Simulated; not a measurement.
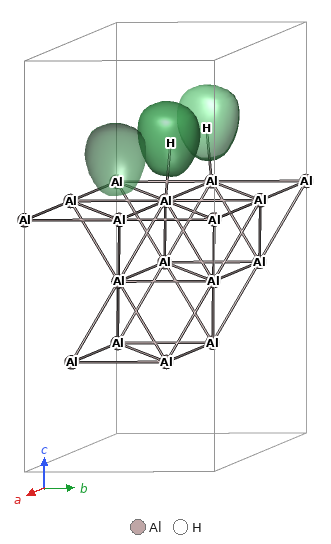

Al6H (slab). Isosurface of the ELF at 0.85 (green), seen at an oblique angle. Only the valence region is drawn (cores and ρ < 0.01 e/Å³ removed). Sticks mark near contacts.

A point of a scan over the structure, not its minimum; not relaxed (largest force 1.4 eV/Å); PAW files of the earlier set (soft_1).

Method: DFT PBE, scalar-relativistic, plane waves, PAW.

```
Al H
1.0
     5.71352    0.00000    0.00000
    -2.85676    4.94805    0.00000
     0.00000    0.00000   22.60138
Al H
12 2
Direct
  0.33333 0.16667 0.17698
  0.33333 0.66667 0.17698
  0.83333 0.16667 0.17698
  0.83333 0.66667 0.17698
  0.16667 0.33333 0.27878
  0.16667 0.83333 0.27878
  0.66667 0.33333 0.27878
  0.66667 0.83333 0.27878
  0.00000 0.00000 0.38057
  0.00000 0.50000 0.38057
  0.50000 0.00000 0.38057
  0.50000 0.50000 0.38057
  0.05441 0.50000 0.45711
  0.44559 0.50000 0.45711
```

What do the ELF domains correspond to?

At this value the surface marks out two regions around hydrogen nuclei, counted in one cell of 14 atoms. Counts are for one cell; the picture repeats the cell along the surface.

Values along some short contacts:
Al–H (1.76 Å): the ELF peaks at about 1 in the valence shell of H, 0.5 Å from its nucleus, and is about 1 at the midpoint. Al–Al (2.83 Å): the ELF peaks at about 0.65 between the atoms.

Does the calculation make it a metal, or give it a gap?

It is metallic or semimetallic at this level of theory: no gap opens.

Timing: the PBE single point behind this (14 atoms in its input) took 32 s of wall time on one thread of Arm Neoverse V2, with a peak memory of 0.67 GiB. The command was `dft run input.yaml --threads 1 --pin off --max-ram 3072MiB --backend cpu --events-out ev --progress --plain --runs-dir out`. The host was shared, so the time is rough. The program was a development build.
